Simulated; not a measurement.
AlN

```
Al N
1.0
    -4.36980    2.18490    2.18490
     0.00000   -2.18490    2.18490
     9.10361    8.55760    8.55760
Al N
12 12
Direct
  0.53297 0.50000 0.39580
  0.03297 0.00000 0.39580
  0.68575 0.00000 0.22913
  0.18575 0.50000 0.22913
  0.88019 0.50000 0.56247
  0.38019 0.00000 0.56247
  0.57462 0.50000 0.89580
  0.07462 0.00000 0.89580
  0.72740 0.00000 0.72913
  0.22740 0.50000 0.72913
  0.83854 0.50000 0.06247
  0.33854 0.00000 0.06247
  0.86977 0.50000 0.43747
  0.36977 0.00000 0.43747
  0.52256 0.50000 0.27080
  0.02256 0.00000 0.27080
  0.71699 0.00000 0.60413
  0.21699 0.50000 0.60413
  0.91142 0.50000 0.93747
  0.41142 0.00000 0.93747
  0.56421 0.50000 0.77080
  0.06421 0.00000 0.77080
  0.67534 0.00000 0.10413
  0.17534 0.50000 0.10413
```

Space group Cm; a cell that goes back to a database of computed crystals (as listed there, or changed since), not necessarily the ambient phase; not relaxed (largest force 1.0 eV/Å).

Level of theory: DFT r2SCAN, scalar-relativistic, plane waves, PAW.

### Predict the valence pseudo-density and electron localisation function between the atoms.

Al–N (1.89 Å): ρ is about 0.69 e/Å³ halfway; the ELF peaks at about 0.90 in the valence shell of N, 0.8 Å from its nucleus, and is about 0.85 at the midpoint.
Al–N (1.94 Å): ρ is about 0.63 e/Å³ halfway; the ELF peaks at about 0.90 in the valence shell of N, 0.7 Å from its nucleus, and is about 0.85 at the midpoint.

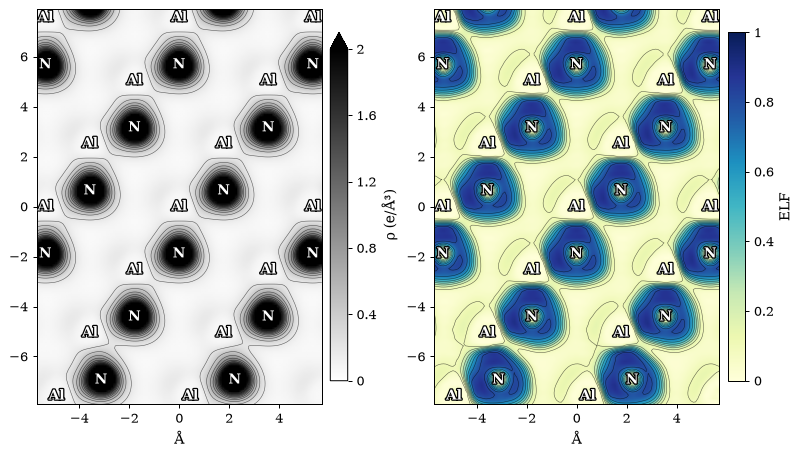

Computed valence pseudo-density and electron localisation function on the (010) plane of the conventional cell, in this order. 

The density is the valence pseudo-density of a PAW calculation; it isn't the true density close to the nuclei.

Cost: the r2SCAN single point behind this (12 atoms in its input) took 24 s (wall time) on 2 threads of Intel Xeon Platinum 8259CL (Skylake/Cascade Lake), with a peak memory of 0.71 GiB. The command was `dft run input.yaml --threads 2 --pin off --max-ram 5120MiB --backend cpu --events-out ev --progress --plain --runs-dir out`. The host was shared, and the program was a development build.
